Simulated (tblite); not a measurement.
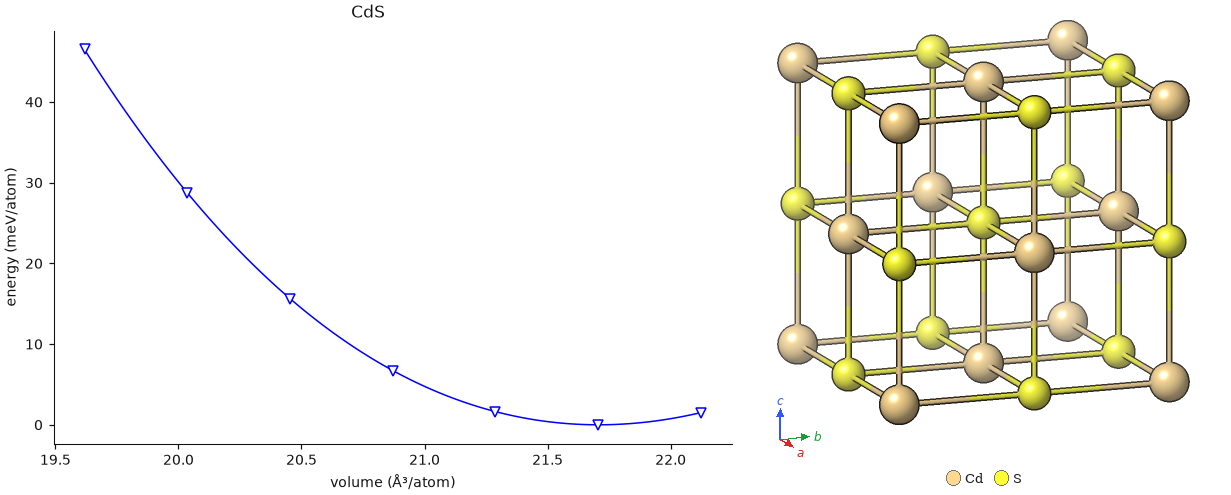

Plotted: energy against volume for CdS, space group Fm-3m (No. 225). The conventional cell is drawn beside the plot.

Starting cell:
```xyz
2
Lattice="0.0000 2.7532 2.7532 2.7532 0.0000 2.7532 2.7532 2.7532 0.0000" Properties=species:S:1:pos:R:3 pbc="T T T"
Cd    0.0000    0.0000    0.0000
S     2.7532    2.7532    2.7532
```

Calculation (tblite 0.8.0): tight-binding or semiempirical theory, no spin polarisation; energies at scaled volumes of the given cell, shape and fractions fixed, counted from the fit's minimum, third-order Birch-Murnaghan fit. Level: GFN1-xTB.

| setting | value |
| --- | --- |
| k mesh | 1×1×1 |
| occupations | Fermi–Dirac |
| smearing width | 0.05 eV |
| potentials | the method's own minimal valence basis |
| program settings | supercell 4,4,4 |

This calculation gives: equilibrium volume 21.71 Å³/atom and bulk modulus 62.7 GPa.

Now S is replaced by Se on all its sites, which gives CdSe in the same structure. What happens?

The equilibrium volume rises from 21.71 to 23.76 Å³/atom (+9.4 %) and the bulk modulus falls from 62.7 to 56.6 GPa (−10 %).

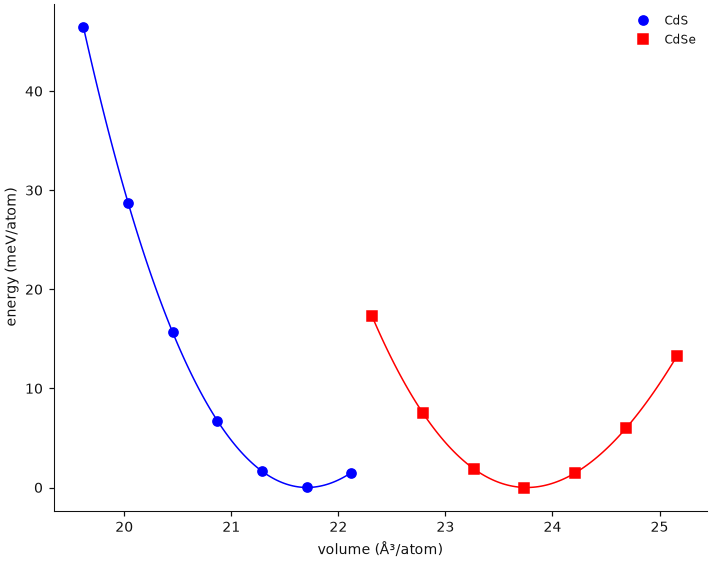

The two results together.

For both, limits of the calculation: gamma point supercell.

V0 and the bulk modulus come from third-order Birch–Murnaghan fits.

Run times: 16 timed runs behind this took 7.3 s to 3.7 min of wall time each (median 31 s), on one thread of Arm Neoverse V2 or Intel Xeon Platinum 8375C (Ice Lake). The hosts were shared with other jobs.
